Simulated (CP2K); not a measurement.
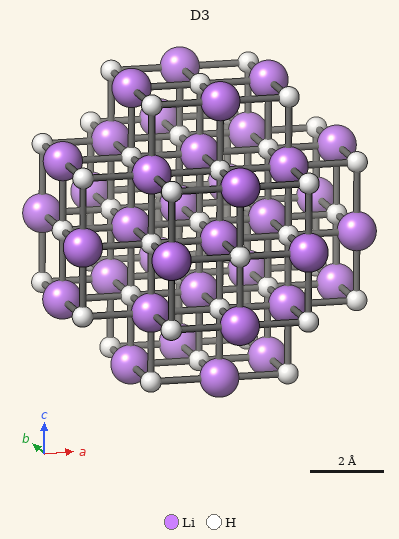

A crystal of LiH (set up in Fm-3m), relaxed (cell and atoms) with several dispersion corrections. The picture shows the result with D3. The picture is a ball-and-stick view of the larger cell on standard axes (4 times the calculation's cell), seen slightly off an axis.

Computed with CP2K 2026.2: PBE, GTH-PBE with UZH-DZVP basis. Set-up: k-point mesh 9 × 9 × 9; occupations fermi-dirac; smearing width 0.05 eV; optimiser BFGS; no spin polarisation.

```tsv
dispersion correction	volume (Å³/atom)	a (Å)	b (Å)
D3	7.669	3.939	3.956
none	8.206	4.032	4.038
D4	?	?	?
D3(BJ)	7.483	3.905	3.927
D2	7.059	3.827	3.860
```

> One row is withheld. What does the calculation give there?

With D4 the volume falls between D3 (7.669) and none (8.206). The calculation gives 7.947 Å³/atom (a = 3.988 Å, b = 3.999 Å). In order of volume: D2 < D3(BJ) < D3 < D4 < none; the spread is 16.2 %.

Whether another phase lies lower wasn't checked.

Run times: 5 timed runs behind this (inputs of 2 atoms) needed 1.8 to 3.4 min of wall time each (median 2.3 min), on one thread of Intel Xeon 6975P-C (Granite Rapids). The hosts were shared, so the times are rough.
